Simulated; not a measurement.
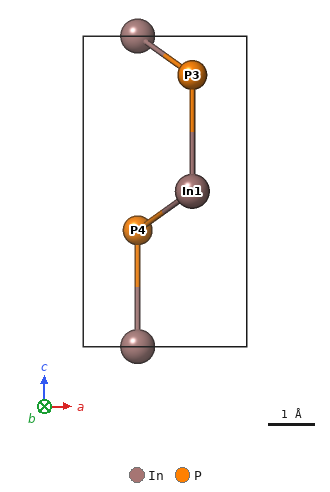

Fig. 1: The structure as given in the input (ball-and-stick view of the cell of the calculation, along the b axis; atoms are numbered from 1 in the order of the input). Near neighbours in the crystal (not all of them lie inside the picture): In has 4 P at 2.56 Å; P has 4 In at 2.56 Å.

# Band-structure calculation of InP (part 1 of 2)

- system: InP (4 atoms in the cell)
- method: DFT, HSE06, plane waves, PAW, no spin polarisation (unnamed code)

The structure derives from a Materials Project entry. The geometry comes from this level: r2SCAN (a point of a series of strains). Figures and captions count atoms from 1; the log counts them from 0 in places.

The input
```yaml
crystal:
  lattice:
    - [4.1703661388, 0.0, 0.0]
    - [-2.0851830694, 3.6116430193, 0.0]
    - [0.0, 0.0, 6.8447261281]
  atoms:
    - { symbol: In, position: [0.6666666667, 0.3333333333, 0.5002426637] }
    - { symbol: In, position: [0.3333333333, 0.6666666667, 0.0002426637] }
    - { symbol: P, position: [0.6666666667, 0.3333333333, 0.8747583363] }
    - { symbol: P, position: [0.3333333333, 0.6666666667, 0.3747583363] }
kpoints:
  mp_grid: { grid: [6, 6, 4] }
  band_path:
    path:
      - [0.0, 0.0, 0.0]
      - [0.5, 0.0, 0.0]
      - [0.3333333333, 0.3333333333, 0.0]
      - [0.0, 0.0, 0.5]
      - [0.5, 0.0, 0.5]
      - [0.3333333333, 0.3333333333, 0.5]
    npoints: 1
hamiltonian:
  xc: hse06
scf:
  occupations: { method: fixed }
  n_extra_bands: 5
output:
  forces: true
  stress: true
  eigenvalues: true
  write_density: true
  write_potential: true
  elf: true
  volumetric_format: npy
```

Run on 4 threads of AMD EPYC (Zen 5), 32 GiB of memory available, shared host.

Command:
```bash
dft run input.yaml --threads 4 --pin off --max-ram 4608MiB --backend cpu --events-out ev --progress --plain --runs-dir out
```

Log
```
Warning: output.stress: scf.convergence.dr2_threshold = 1e-7 eV (the SCF's general default) is looser than the 4e-10 eV advised for a printed stress (1e-10 eV for each atom of the cell: 4). What an SCF threshold leaves in a stress goes as its square root, and in the free energy as the threshold itself, and one threshold admits the most on a small cell: of the crystals measured, under no hybrid functional and no lock of the moments, on runs that ended without the residual-converged pass, on stresses that held no estimate of that error, the worst erred by over 100 MPa in a component at 1e-7 eV an atom and by under 5 at 1e-10. Set scf.convergence.dr2_threshold to 4e-10 eV or tighter. The threshold is an SCF's pass mark: one that does not reach it within its budget of iterations ends unconverged, or closes short of it on a stop that the run arms, and scf.convergence.dr2_threshold's page says what that costs each kind of run
Warning: output.stress: scf.exx.energy_threshold = 1e-6 eV is looser than the 4e-8 eV advised for a stress under a hybrid functional (1e-8 eV for each atom of the cell: 4). Every SCF of the exchange loop can meet its threshold on dr2 while the loop round them stops early: no threshold on dr2 bounds what that leaves in the stress. Set scf.exx.energy_threshold to 4e-8 eV or tighter. The threshold is the loop's pass mark: a loop that does not reach it within its budget of cycles ends unconverged, and scf.exx.energy_threshold's page has the law
scf.n_extra_bands = 5 over 18 filled bands (N_el = 36.0): the run solves 23 bands
Engine: dft, x86_64-unknown-linux-gnu
Pseudopotentials: kind: paw
Pseudopotential: In, paw, valence charge 13, recommended cutoff 420 eV (normal), In.paw
Pseudopotential: P, paw, valence charge 5, recommended cutoff 420 eV (normal), P.paw
Functional definition: HSE06
  parameter a = 0.25
  parameter omega = 0.11/bohr
  exchange = pbe_x - a*pbe_x_sr(omega) + a*exact_x_sr(omega)
  correlation = pbe_c
davidson cushion auto → on  (no smearing: the cushion is to keep the highest requested band from converging to the state above it; pin scf.eigensolver.cushion to override)
Crystal: 4 atoms, lattice volume = 103.094 Å³
Basis set: ecut = 420 eV, 1985 PW (Γ), exchange–correlation on 60×60×96 points (8 copies of the dense FFT grid, shifted against one another)
Bands: 23, of which v1, the nominal top of the filled ones, is band 18 counted from 1 (17 counted from 0)
Symmetry: 12 space group operations
Space group: P63mc (ITA 186), of the structure as read, at distance tolerance 4.7e-5 Å
k-points: 21 of 144 (time reversal used)
Non-local potential: In, projectors of the file, l = 0: 2, l = 1: 2, l = 2: 2, l = 3: 2
Non-local potential: P, projectors of the file, l = 0: 2, l = 1: 2, l = 2: 2
PAW form: soft (Blöchl's): semilocal exchange-correlation on the pseudo side does not see the compensation charge
PAW frozen core: In, regenerated for the run's functional, and the local potential with it (the file was generated under x = pbe(κ = 0.804, μ = 0.2195149727645171), c = pbe(β = 0.06672455060314922))
PAW frozen core: P, regenerated for the run's functional, and the local potential with it (the file was generated under x = pbe(κ = 0.804, μ = 0.2195149727645171), c = pbe(β = 0.06672455060314922))
PAW one-centre angular grid: In, 590 points (default); XC on 64 Gauss nodes
PAW one-centre angular grid: P, 110 points (default); XC on 64 Gauss nodes
Initial density: superposition of atomic densities (neutral atoms: chi_scale 0, normalization atom), corrected by the library's trained network
Initial wavefunctions: pseudopotential atomic-orbital guess
Functional: x = pbe(κ = 0.804, μ = 0.2195149727645171), c = pbe(β = 0.06672455060314922), warm-up for x = pbe(κ = 0.804, μ = 0.2195149727645171) + 0.25 (exact − pbe) at short range (hse, ω = 0.20786987370883472 Å⁻¹), c = pbe(β = 0.06672455060314922); HSE06 as pw.x's `hse` composes it (authors' and Libxc's form: `xc: wpbeh`)
SCF iter   1: F=—  HF=-12707.968409 eV  |F-HF|=—  |Δ(HF+E_count)|=         —  Δρ=2.15e-3  dr2=9.67e-3  ethr=1.77e-3  ⟨swp⟩=8.9  Hψ=2477  notcnv=0
preconditioner: auto → none  [insulator: Δε(μ)=0.630 eV  Ē_g=13.619 eV  n_scr=22 (ndim 8)  ℏωp=21.9 eV  f_vac=0.034]
iter 2 solved again at ethr=1.27e-6 eV; its pass at ethr=2.69e-5 eV (dr2=4.59e-4 eV) is discarded
SCF iter   2: F=—  HF=-12707.967195 eV  |F-HF|=—  |Δ(HF+E_count)|=   1.21e-3  Δρ=5.40e-4  dr2=4.64e-4  ethr=1.27e-6  ⟨swp⟩=3.2  Hψ=2859  notcnv=0
SCF iter   3: F=-12707.967170 eV  HF=-12707.967120 eV  |F-HF|=4.94e-5  |Δ(HF+E_count)|=   7.53e-5  Δρ=1.79e-4  dr2=3.26e-5  ethr=1.27e-6  ⟨swp⟩=3.1  Hψ=1286  notcnv=0
SCF 1 stopped early in 3 iterations: F = -12707.967170 eV  dr2 = 3.26e-5
  greatest PAW one-centre occupation: 0.981 electrons in one spin orbital (limit 2), on the In atom at site 1 (counted from 0), in its partial waves of l = 2
Initial density: handed on by an earlier stage of this run
Initial wavefunctions: those handed on with the density
Functional: x = pbe(κ = 0.804, μ = 0.2195149727645171) + 0.25 (exact − pbe) at short range (hse, ω = 0.20786987370883472 Å⁻¹), c = pbe(β = 0.06672455060314922); HSE06 as pw.x's `hse` composes it (authors' and Libxc's form: `xc: wpbeh`)
Exchange kernel: α = 0.2500, screened, ω = 0.2079 Å⁻¹, Wigner–Seitz truncation, v(0) = 1046.8458 eV·Å³, q-mesh 6×6×4, nearest image of the exchange supercell L = 25.02 Å, pair-density grid 20×20×30, without the augmentation charges, whose exchange is taken in its separable form by FFT convolution over the k-point mesh (sized by the pseudopotential files, 25×25×48 at the most), smooth part of the exact exchange by density-matrix convolution
Frozen-core exchange: fock
SCF iter   1: F=—  HF=-12716.997867 eV  |F-HF|=—  |Δ(HF+E_count)|=         —  Δρ=5.29e-3  dr2=1.73e-2  ethr=9.07e-7  ⟨swp⟩=8.2  Hψ=2971  notcnv=0
preconditioner: auto → none  [insulator: Δε(μ)=1.352 eV  Ē_g=15.583 eV  n_scr=22 (ndim 8)  ℏωp=21.9 eV  f_vac=0.031]
SCF iter   2: F=—  HF=-12716.993799 eV  |F-HF|=—  |Δ(HF+E_count)|=   4.07e-3  Δρ=1.68e-3  dr2=3.17e-3  ethr=9.07e-7  ⟨swp⟩=4.0  Hψ=2026  notcnv=0
SCF iter   3: F=—  HF=-12717.004820 eV  |F-HF|=—  |Δ(HF+E_count)|=   1.10e-2  Δρ=1.18e-3  dr2=8.58e-4  ethr=9.07e-7  ⟨swp⟩=5.0  Hψ=2094  notcnv=0  defer=1
SCF iter   4: F=—  HF=-12717.004636 eV  |F-HF|=—  |Δ(HF+E_count)|=   1.85e-4  Δρ=1.75e-4  dr2=4.27e-5  ethr=9.07e-7  ⟨swp⟩=3.0  Hψ=1290  notcnv=0
SCF iter   5: F=—  HF=-12717.004804 eV  |F-HF|=—  |Δ(HF+E_count)|=   1.69e-4  Δρ=1.15e-4  dr2=8.75e-6  ethr=6.60e-8  ⟨swp⟩=5.0  Hψ=1631  notcnv=0
SCF iter   6: F=-12717.004803 eV  HF=-12717.004803 eV  |F-HF|=9.81e-8  |Δ(HF+E_count)|=   1.63e-6  Δρ=1.46e-5  dr2=8.49e-7  ethr=2.23e-8  ⟨swp⟩=2.1  Hψ=1074  notcnv=0
SCF 2 stopped early in 6 iterations: F = -12717.004803 eV  dr2 = 8.49e-7
  Residual-converged pass: ⟨swp⟩=4.0  Hψ=1551  notcnv=0  max |occ|·‖R‖ = 6.6e-6 eV (tolerance 6.7e-6 eV)  dr2=8.44e-7  dr2_onsite=1.02e-8  max |Δocc| = 0.0e0
  greatest PAW one-centre occupation: 0.983 electrons in one spin orbital (limit 2), on the In atom at site 1 (counted from 0), in its partial waves of l = 2
hybrid outer 1: dexx = +1.280e-2 eV, tail = 1.45e-5 eV
Exchange kernel: α = 0.2500, screened, ω = 0.2079 Å⁻¹, Wigner–Seitz truncation, v(0) = 1046.8458 eV·Å³, q-mesh 6×6×4, nearest image of the exchange supercell L = 25.02 Å, pair-density grid 20×20×30, without the augmentation charges, whose exchange is taken in its separable form by FFT convolution over the k-point mesh (sized by the pseudopotential files, 25×25×48 at the most), smooth part of the exact exchange by density-matrix convolution
Frozen-core exchange: fock
SCF iter   1: F=—  HF=-12717.004554 eV  |F-HF|=—  |Δ(HF+E_count)|=         —  Δρ=3.37e-5  dr2=9.13e-7  ethr=2.01e-7  ⟨swp⟩=3.1  Hψ=1155  notcnv=0
preconditioner: auto → none  [insulator: Δε(μ)=1.418 eV  Ē_g=15.555 eV  n_scr=22 (ndim 8)  ℏωp=21.9 eV  f_vac=0.032]
SCF iter   2: F=—  HF=-12717.004555 eV  |F-HF|=—  |Δ(HF+E_count)|=   2.50e-7  Δρ=9.71e-6  dr2=9.19e-8  ethr=1.92e-9  ⟨swp⟩=4.2  Hψ=1765  notcnv=0
SCF iter   3: F=—  HF=-12717.004555 eV  |F-HF|=—  |Δ(HF+E_count)|=   2.53e-7  Δρ=5.58e-6  dr2=2.49e-8  ethr=1.46e-10  ⟨swp⟩=4.7  Hψ=1840  notcnv=0  defer=2
SCF iter   4: F=—  HF=-12717.004555 eV  |F-HF|=—  |Δ(HF+E_count)|=   4.51e-9  Δρ=1.89e-6  dr2=3.05e-9  ethr=6.05e-11  ⟨swp⟩=2.1  Hψ=1074  notcnv=0
SCF iter   5: F=-12717.004555 eV  HF=-12717.004555 eV  |F-HF|=6.71e-10  |Δ(HF+E_count)|=   7.56e-9  Δρ=1.09e-6  dr2=9.51e-10  ethr=5.51e-12  ⟨swp⟩=5.2  Hψ=1647  notcnv=0  defer=4
SCF 3 converged in 5 iterations: F = -12717.004555 eV  dr2 = 9.51e-10
  Residual-converged pass: ⟨swp⟩=3.1  Hψ=1191  notcnv=0  max |occ|·‖R‖ = 6.0e-7 eV (tolerance 6.3e-7 eV)  dr2=9.41e-10  dr2_onsite=1.22e-10  max |Δocc| = 0.0e0
```

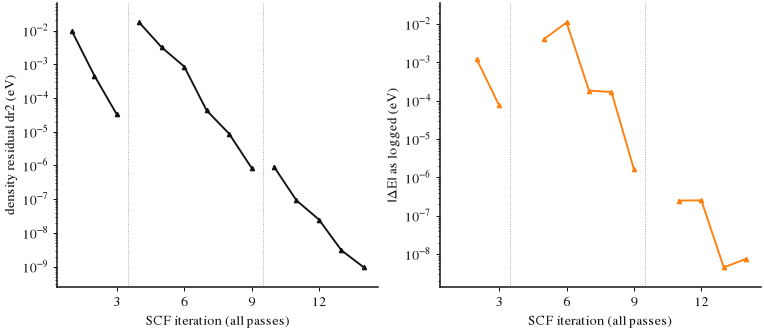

Fig. 2: Convergence of the self-consistent field: density residual dr2 and size of the energy change against the SCF iteration. The run starts with a semilocal functional; after that each stretch between dotted lines is one SCF of the hybrid functional between two exact rebuilds of the exchange operator by the outer loop. Early passes are stopped at a loose threshold. The passes take 3, 6 and 5 iterations.

```
hybrid outer 2: dexx = +3.154e-7 eV, tail = 5.75e-9 eV, Δε = 1.54e-3 eV (about 3.81e-5 eV left of the loop's levels), ΔF = 8.27e-4 eV/Å (tail 2.28e-4)
the search or the solves at the SCF's close seem to have found levels that the self-consistency loop had missed (the run counts 1). By its estimate they hold under 1e-12 electrons; where the run keeps them, the occupations were computed again with them
NSCF: frozen V_eff on 6 k-points
hybrid SCF converged: 2 outer / 11 inner (+3 warm-up), last move |dexx| = 3.15e-7 eV, tail = 5.75e-9 eV
Stability not checked: this state was not tested for a lower state beside it, because the functional holds exact exchange (a hybrid, or Hartree-Fock), whose exchange loop this test does not read (fock_operator; see scf.lower_state_search)
Free energy (F): -12717.004555 eV
Frozen-core exchange: fock
Harris-Foulkes:  -12717.004555 eV  (|F-HF|=6.71e-10)
Internal energy: -12717.004555 eV  (E = F + TS)
E sigma→0 (E₀):  -12717.004555 eV
Fermi energy:    6.334699 eV
--- Per-component energies (eV) ---
  E_band       = -169.755101
  E_kinetic    = 626.072428
  E_local      = -2831.930677  (includes V_loc(G=0)·N_el)
  E_nonlocal   = 802.335170
  E_hartree    = 1119.645395
  E_xc         = -441.064362
  E_vxc        = -256.140793  (∫ρ·V_xc dr)
  E_exx        = -80.841513  (= α·E_x^exact, valence–valence)
  E_paw        = -9492.426169  (= ΣΔE_a)
  E_vpaw       = -587.699663  (= ΣTr[D̂ρ^β])
  E_aug_tail   = 0.000059  (compensation charges beyond the density's cutoff)
  E_ewald      = -2419.666039
  E_core_change = 0.871153  (= ΣΔE_core)
  E_smearing   = -0.000000  (= −TS)
  E_closure    = 0.000000  (closes the sum)
  Σ components = -12717.004555   (vs F -12717.004555, Δ=1.82e-12)
--- Forces (eV/Å), atoms counted from 1 ---
  atom   1  In     0.00000000     0.00000000    -0.00831196
  atom   2  In    -0.00000000    -0.00000000    -0.00831196
  atom   3  P     -0.00000000     0.00000000     0.00831414
  atom   4  P      0.00000000    -0.00000000     0.00831414
  max |Σ_I F_I| component: 4.37e-6 eV/Å
```

The HSE06 single point behind this (4 atoms in its input) took 37 s (wall time) on 4 threads of AMD EPYC 9R45 (Zen 5). The machine was shared with other jobs. The unnamed code was a development build.
